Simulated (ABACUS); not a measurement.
**BN: single-point calculation at one volume of an equation of state (part 2 of 2)**

BN (2 atoms in the cell); Kohn-Sham DFT of a periodic cell, PBE, PseudoDojo NC SR 0.4.1 PBE standard, no spin polarisation (ABACUS 3.10.1); cutoff 1142.88 eV, 13×13×9 k-mesh, fermi-dirac of 0.05 eV. The structure derives from a Materials Project entry. It belongs to a series of runs on one base structure; here: volume scaled by 0.98.

Geometry of the input (Å; fractional positions):
```
2.4912  0.0000  0.0000
-1.2383  2.1616  0.0000
-0.6264  -1.0808  3.0023
N  0.6685  0.3324  0.9850
B  0.9796  0.9835  0.0018
```

## The program's output, continued
```
----------------------------------------------------------
 E_KohnSham     -26.6998313721       -363.2698422994
 E_Harris       -24.7233740956       -336.3787614863
 E_Fermi        0.3722978653         5.0653723214
----------------------------------------------------------

 PW ALGORITHM --------------- ION=   1  ELEC=   2--------------------------------

 Density error is 0.0998820279405
                          Error Threshold = 0.00465244916259
----------------------------------------------------------
     Energy           Rydberg                 eV
----------------------------------------------------------
 E_KohnSham     -26.7800593098       -364.3613993916
 E_Harris       -27.4923310393       -374.0523534367
 E_Fermi        0.6003881951         8.1687004649
----------------------------------------------------------

 PW ALGORITHM --------------- ION=   1  ELEC=   3--------------------------------

 Density error is 0.00302921589218
                          Error Threshold = 0.00124852534926
----------------------------------------------------------
     Energy           Rydberg                 eV
----------------------------------------------------------
 E_KohnSham     -26.8008740729       -364.6445987723
 E_Harris       -26.6231585984       -362.2266556957
 E_Fermi        0.5787998860         7.8749764512
----------------------------------------------------------

 PW ALGORITHM --------------- ION=   1  ELEC=   4--------------------------------

 Density error is 9.8328725553e-05
                          Error Threshold = 3.78651986523e-05
----------------------------------------------------------
     Energy           Rydberg                 eV
----------------------------------------------------------
 E_KohnSham     -26.8015011494       -364.6531305858
 E_Harris       -26.7859779222       -364.4419262441
 E_Fermi        0.5956273422         8.1039257382
----------------------------------------------------------

 PW ALGORITHM --------------- ION=   1  ELEC=   5--------------------------------

 Density error is 4.37168743056e-06
                          Error Threshold = 1.22910906941e-06
----------------------------------------------------------
     Energy           Rydberg                 eV
----------------------------------------------------------
 E_KohnSham     -26.8015248765       -364.6534534091
 E_Harris       -26.8012340511       -364.6494965264
 E_Fermi        0.5962938943         8.1129946456
----------------------------------------------------------

 PW ALGORITHM --------------- ION=   1  ELEC=   6--------------------------------

 Density error is 7.62789068787e-08
                          Error Threshold = 5.46460928821e-08
----------------------------------------------------------
     Energy           Rydberg                 eV
----------------------------------------------------------
 E_KohnSham     -26.8015256349       -364.6534637278
 E_Harris       -26.8018323324       -364.6576365617
 E_Fermi        0.5966131254         8.1173380076
----------------------------------------------------------

 PW ALGORITHM --------------- ION=   1  ELEC=   7--------------------------------

 Density error is 1.23503991985e-08
                          Error Threshold = 9.53486335983e-10
----------------------------------------------------------
     Energy           Rydberg                 eV
----------------------------------------------------------
 E_KohnSham     -26.8015256676       -364.6534641727
 E_Harris       -26.8012799937       -364.6501216073
 E_Fermi        0.5966046701         8.1172229670
----------------------------------------------------------

 PW ALGORITHM --------------- ION=   1  ELEC=   8--------------------------------

 Density error is 4.26932778716e-11
                          Error Threshold = 1.54379989982e-10
----------------------------------------------------------
     Energy           Rydberg                 eV
----------------------------------------------------------
 E_KohnSham     -26.8015256702       -364.6534642075
 E_KS(sigma->0) -26.8015256702       -364.6534642075
 E_Harris       -26.8015251370       -364.6534569535
 E_band         -0.7180360660        -9.7693818671
 E_one_elec     -4.4665252184        -60.7701932305
 E_Hartree      6.8048001477         92.5840557595
 E_xc           -8.7040269858        -118.4243625520
 E_Ewald        -20.4357736137       -278.0429641845
 E_entropy(-TS) -0.0000000000        -0.0000000000
 E_descf        0.0000000000         0.0000000000
 E_exx          0.0000000000         0.0000000000
 E_Fermi        0.5966178317         8.1174020393
----------------------------------------------------------

 charge density convergence is achieved
 final etot is -364.65346421 eV
 EFERMI = 8.1174020393 eV

 STATE ENERGY(eV) AND OCCUPATIONS    NSPIN == 1
 1/191 kpoint (Cartesian) = 0.0000 0.0000 0.0000 (1401 pws)
       1       -12.0860     0.00131492
       2        2.45643     0.00131492
       3        3.83719     0.00131492
       4        5.47955     0.00131492
       5        11.9076    1.57528e-36
       6        16.7344    1.87422e-78
       7        18.8761        0.00000
       8        19.4364        0.00000

 2/191 kpoint (Cartesian) = 0.030878 0.017689 0.012811 (1400 pws)
       1       -11.9576     0.00262985
       2        2.52156     0.00262985
       3        3.64591     0.00262985
       4        4.92253     0.00262985
       5        12.2312    4.87360e-39
       6        16.8257    6.03446e-79
       7        19.0052        0.00000
       8        19.3636        0.00000

 3/191 kpoint (Cartesian) = 0.061756 0.035378 0.025622 (1407 pws)
       1       -11.5787     0.00262985
       2        2.71200     0.00262985
       3        3.11750     0.00262985
       4        3.59296     0.00262985
       5        13.0314    5.46425e-46
       6        16.9854    2.47628e-80
       7        17.9220    1.81386e-88
       8        20.6601        0.00000

 4/191 kpoint (Cartesian) = 0.092633 0.053068 0.038433 (1417 pws)
       1       -10.9705     0.00262985
       2        1.66941     0.00262985
       3        2.63994     0.00262985
       4        3.11190     0.00262985
       5        13.9337    7.95259e-54
       6        16.2857    2.95636e-74
       7        17.4191    4.22644e-84
       8        22.5523        0.00000

 5/191 kpoint (Cartesian) = 0.12351 0.070757 0.051244 (1420 pws)
       1       -10.1818     0.00262985
       2      -0.114725     0.00262985
       3        2.06558     0.00262985
       4        3.60940     0.00262985
       5        13.7138    6.45662e-52
       6        15.6937    4.09840e-69
       7        17.9673    7.32309e-89
       8        24.3161        0.00000

 6/191 kpoint (Cartesian) = 0.15439 0.088446 0.064054 (1415 pws)
       1       -9.32725     0.00262985
       2       -1.70173     0.00262985
       3        1.64355     0.00262985
       4        4.18377     0.00262985
       5        12.3634    3.46290e-40
       6        15.9374    3.13634e-71
       7        19.0302        0.00000
       8        24.1295        0.00000

[... levels at 185 further k points ...]

------------------------------------------------------------------------------------------
 TOTAL-FORCE (eV/Angstrom)
------------------------------------------------------------------------------------------
                        N1        -1.7474294370        -2.1966720309         0.5872569878
                        B1         1.7474294370         2.1966720309        -0.5872569878
------------------------------------------------------------------------------------------

----------------------------------------------------------------
 TOTAL-STRESS (KBAR)
----------------------------------------------------------------
        41.4405047870       -58.2539924852         5.9288809496
       -58.2539924852       180.1215490119        12.5718711659
         5.9288809496        12.5718711659        89.0924632011
----------------------------------------------------------------
 TOTAL-PRESSURE: 103.551506 KBAR

 --------------------------------------------
 !FINAL_ETOT_IS -364.6534642075073975 eV
 --------------------------------------------
```

## Standard output
```
ABACUS v3.10.1

               Atomic-orbital Based Ab-initio Computation at UStc

 UNIFORM GRID DIM        : 27 * 27 * 36
 UNIFORM GRID DIM(BIG)   : 27 * 27 * 36
 ---------------------------------------------------------
 Self-consistent calculations for electrons
 ---------------------------------------------------------
 SPIN    KPOINTS         PROCESSORS  THREADS
 1       761             4           4
 ---------------------------------------------------------
 Use plane wave basis
 ---------------------------------------------------------
 ELEMENT NATOM       XC
 N       1
 B       1
 ---------------------------------------------------------
 Initial plane wave basis and FFT box
 ---------------------------------------------------------
 -------------------------------------------
 SELF-CONSISTENT :
 -------------------------------------------
 START CHARGE      : atomic
 ITER       ETOT/eV          EDIFF/eV         DRHO     TIME/s
 DA1     -3.63269842e+02   0.00000000e+00   3.7220e-01   4.48
 DA2     -3.64361399e+02  -1.09155709e+00   9.9882e-02   3.69
 DA3     -3.64644599e+02  -2.83199381e-01   3.0292e-03   3.01
 DA4     -3.64653131e+02  -8.53181351e-03   9.8329e-05   3.96
 DA5     -3.64653453e+02  -3.22823317e-04   4.3717e-06   3.83
 DA6     -3.64653464e+02  -1.03187210e-05   7.6279e-08   3.36
 DA7     -3.64653464e+02  -4.44895848e-07   1.2350e-08   4.42
 DA8     -3.64653464e+02  -3.47673648e-08   4.2693e-11   3.40
----------------------------------------------------------------
 TOTAL-STRESS (KBAR)
----------------------------------------------------------------
        41.4405047870       -58.2539924852         5.9288809496
       -58.2539924852       180.1215490119        12.5718711659
         5.9288809496        12.5718711659        89.0924632011
----------------------------------------------------------------
 TOTAL-PRESSURE: 103.551506 KBAR
```

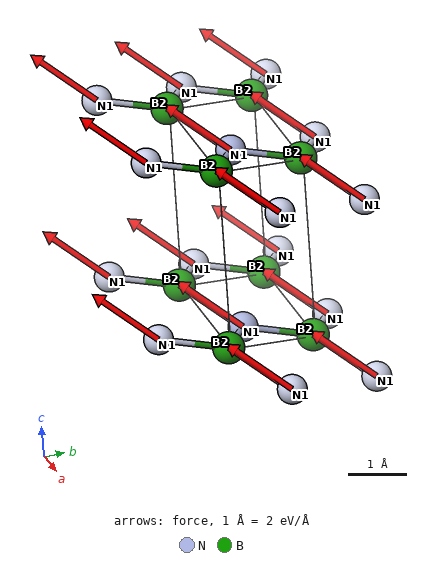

*Forces on the atoms as red arrows (ball-and-stick view of the cell of the calculation, seen at an oblique angle; neighbours outside the cell are drawn fainter; atoms are numbered from 1 in the order of the input).*

The largest act on N1 (2.87 eV/Å); B2 (2.87 eV/Å). The geometry is not a stationary point of this energy.

## Key numbers

- outcome: converged
- space group (tolerance 0.01 Å): P1 (1)
- electrons treated: 8
- free energy: −364.6535 eV
- Fermi energy: 8.117 eV
- gap on the k-point mesh: 2.86 eV
- pressure: 10.36 GPa
- largest force (length of the vector): 2.868 eV/Å
- hardware: 4 threads of Intel Xeon (Granite Rapids), 16 GiB of memory available, shared host
- wall time: 32 s (CPU time 2.1 min)
- peak memory: 0.4 GiB
